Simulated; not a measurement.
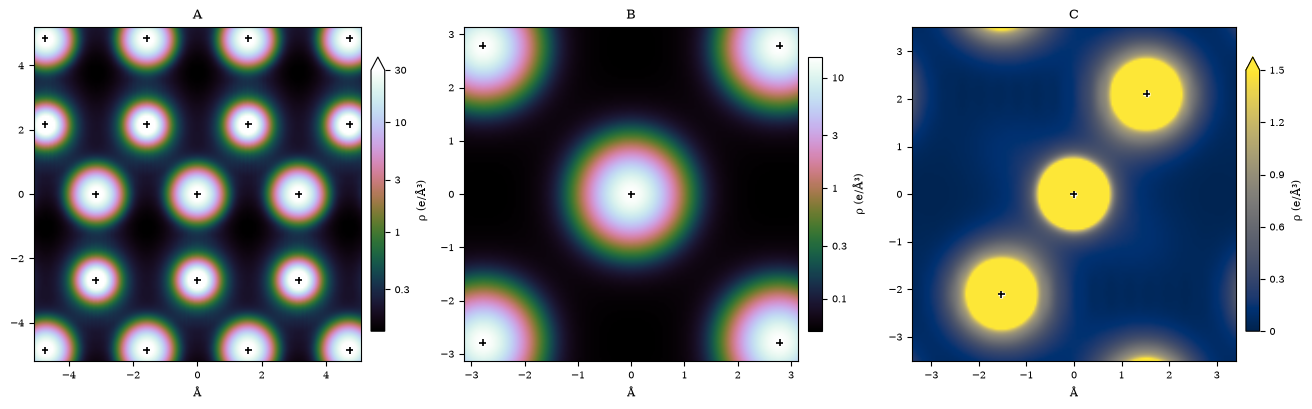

The valence pseudo-density of 3 systems, each on a plane through atoms (crosses mark nuclei in the plane).

Computed with an electronic-structure code, DFT, PBEsol, PAW with the program's default frozen-core files, scalar-relativistic.

System 1: FeI2, the (110) plane of the conventional cell. Space group P-3m1; not relaxed (largest force 0.8 eV/Å); computed pressure about 11 GPa in this cell; spin-polarised.

```
CELL_PARAMETERS angstrom
3.65420 0.00000 0.00000
-1.82710 3.16463 0.00000
0.00000 0.00000 6.10540
ATOMIC_POSITIONS crystal
Fe 0.00000 0.00000 0.00000
I 0.33333 0.66667 0.25000
I 0.66667 0.33333 0.75000
```

System 2: HfNi, the (001) plane of the conventional cell. Space group Cmcm; a structure from a database of computed crystals, not necessarily the ambient phase; computed pressure about 6 GPa in this cell; the program warned that a starting moment wasn't kept; spin-polarised, but the moments vanished.

```
Hf Ni
1.0
     3.15859    0.00000    0.00000
     0.00000    9.70097    0.00000
     0.00000    0.00000    3.98036
Hf Ni
4 4
Direct
  0.00000 0.13899 0.75000
  0.50000 0.63899 0.75000
  0.00000 0.86101 0.25000
  0.50000 0.36101 0.25000
  0.00000 0.41575 0.75000
  0.50000 0.91575 0.75000
  0.00000 0.58425 0.25000
  0.50000 0.08425 0.25000
```

System 3: Eu, the (001) plane of the conventional cell. Space group Fm-3m; a structure from a database of computed crystals, not necessarily the ambient phase; no Hubbard U on the f states and no spin–orbit coupling; spin-polarised.

```xyz
4
Lattice="5.5786 0.0000 0.0000 0.0000 5.5786 0.0000 0.0000 0.0000 5.5786" Properties=species:S:1:pos:R:3 pbc="T T T"
Eu    0.0000    0.0000    0.0000
Eu    2.7893    2.7893    0.0000
Eu    2.7893    0.0000    2.7893
Eu    0.0000    2.7893    2.7893
```

Which map belongs to which system?

Answer. Panel A is system 2, HfNi: the plane holds Hf and Ni. Hf–Ni (2.68 Å): ρ at the midpoint is about 0.33 e/Å³. Panel B is system 3, Eu: the plane holds Eu. Eu–Eu (3.94 Å): ρ is about 0.06 e/Å³ halfway. Panel C is system 1, FeI2: the plane holds Fe and I. Fe–I (2.60 Å): ρ at the midpoint is about 0.44 e/Å³, with its minimum of 0.39 e/Å³ about 1.1 Å from Fe.

Timing: 3 timed runs behind this took 6.7 to 52 s of wall time each, on 2 threads of various AMD EPYC, Arm Neoverse and Intel Xeon processors. Launch command of the longest: `dft run input.yaml --threads 2 --pin off --max-ram 6144MiB --backend cpu --events-out ev --progress --plain --runs-dir out`. The hosts were shared with other jobs. The program was a development build.
